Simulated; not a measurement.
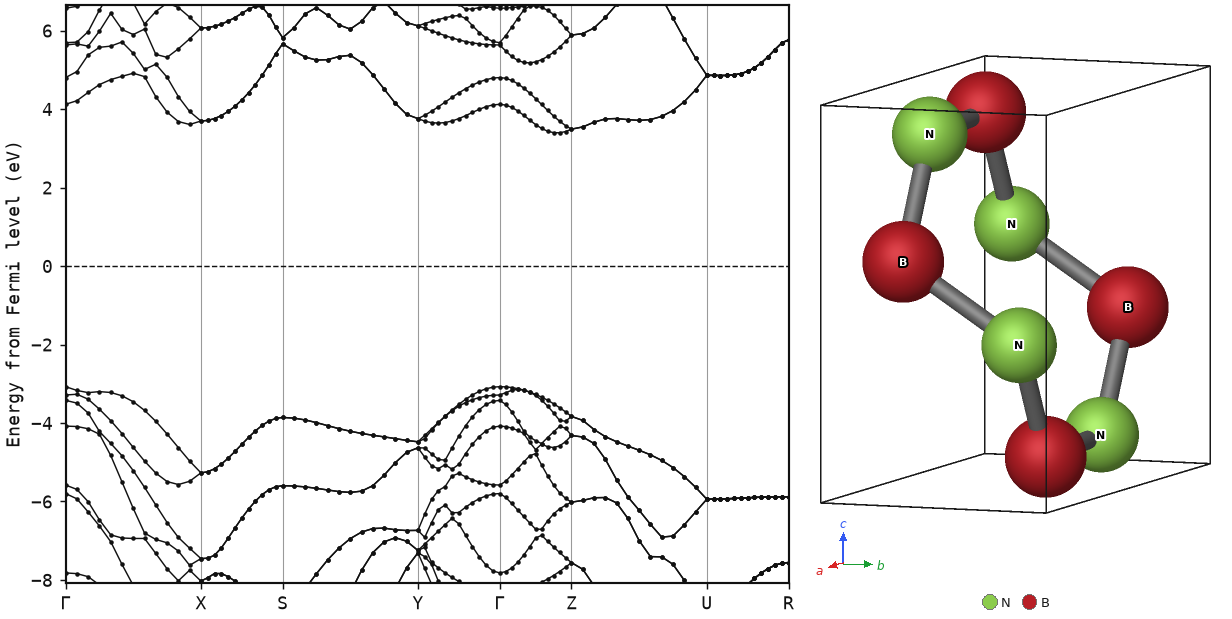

Write a caption that states what the plot shows.

Band structure of BN, space group Pnma (No. 62), 8 atoms in the cell (a = 4.88 Å, b = 2.59 Å, c = 4.29 Å, α = 90.00°, β = 90.00°, γ = 90.00°), beside the structure. r2SCAN, all-electron LAPW, no spin polarisation, no spin-orbit coupling, 6×10×6 k mesh. Energies are counted from the Fermi level. The path runs straight from each named point to the next.

An insulator. The gap along this path is 6.47 eV and indirect, from the valence-band top at Γ to the conduction-band bottom between Γ and Z; the smallest direct gap is 6.85 eV, between Γ and Z. Points of the k mesh off the path narrow it to 6.18 eV. At Z the lowest conduction band lies only 0.09 eV higher. The top valence level at Γ is a single band, not degenerate (spin aside). The top valence band spans 2.9 eV and the lowest conduction band 2.4 eV. The direct gaps are 8.96 eV at X, 9.52 eV at S and 7.20 eV at Γ.

LDA, GGA and most meta-GGA functionals understate gaps. The cell is at −5 GPa in this functional. The usual form of BN is layered hexagonal. In reduced coordinates of the cell that was run, X is (0, 0.5, 0), S is (0, 0.5, 0.5), Y is (0, 0, 0.5), Z is (0.5, 0, 0), U is (0.5, 0.5, 0) and R is (0.5, 0.5, 0.5).

Time and hardware: a run of the r2SCAN band structure behind this (8 atoms in its input) took 1.7 min of wall time on 4 threads of Intel Xeon at 2.5 GHz (Skylake/Cascade Lake), with a peak memory of 0.85 GiB. The command was `dft run input.yaml --threads 4 --pin off --max-ram 12288MiB --backend cpu --events-out ev --progress --plain --runs-dir out`. The host was shared with other jobs. The program was a development build.
